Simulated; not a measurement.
Consider Lu.

Input file:

```
crystal:
  lattice:
    - [1.7969244745, 1.0374548291, 8.7590488471]
    - [-1.7969244745, 1.0374548291, 8.7590488471]
    - [0.0, -2.0749096581, 8.7590488471]
  atoms:
    - { symbol: Lu, position: [0.0, 0.0, 0.0], spin: 1.0 }
    - { symbol: Lu, position: [0.77830861, 0.77830861, 0.77830861], spin: 1.0 }
    - { symbol: Lu, position: [0.22169139, 0.22169139, 0.22169139], spin: 1.0 }
magnetization:
  spin_polarized: true
kpoints:
  mp_grid: { grid: [10, 10, 10] }
scf:
  occupations: { method: fermi_dirac, width: 0.05 }
  lower_state_search: "off"
hamiltonian:
  xc: pbe
  pseudopotentials: { kind: paw }
output:
  forces: true
  stress: true
  eigenvalues: true
  populations: true
  write_density: true
  write_potential: true
  elf: true
  volumetric_format: npy
```

Command:

```sh
dft run input.yaml --threads 2 --pin off --max-ram 6144MiB --backend cpu --events-out ev --progress --plain --runs-dir out
```

Below, planes, directions and counts refer to the conventional cell (a = 3.59 Å, b = 3.59 Å, c = 26.28 Å, α = 90.00°, β = 90.00°, γ = 120.00°).

Space group R-3m; a cell that goes back to a database of computed crystals (as listed there, or changed since), not necessarily the ambient phase; computed pressure about −4 GPa in this cell; spin-polarised.

Level of theory: DFT, PBE, PAW with the program's default frozen-core files, scalar-relativistic.

Q: Predict the valence pseudo-density and electron localisation function between the atoms.

A: Lu–Lu (3.56 Å): ρ at the midpoint is about 0.1 e/Å³; the ELF is about 0.25 at the midpoint; no shared electron pair shows on this line.
The ELF has a maximum of about 0.70 in the space between the atoms, on no atom or two-centre bond.

Q: Does the calculation give a band gap?

A: It is metallic or semimetallic at this level of theory: no gap opens.

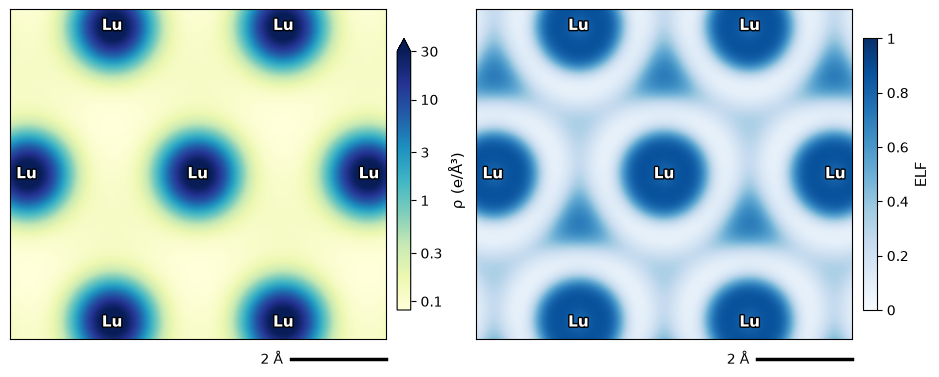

Computed valence pseudo-density and electron localisation function on the (001) plane of the conventional cell, in this order. 

Core electrons are frozen (PAW), and the valence fields are smoothed inside the atomic spheres.

Time and hardware: the run behind this (3 atoms in its input) needed 96 s on 2 threads of Arm Neoverse V2, with a peak memory of 0.85 GiB. The host was shared, and the program was a development build.
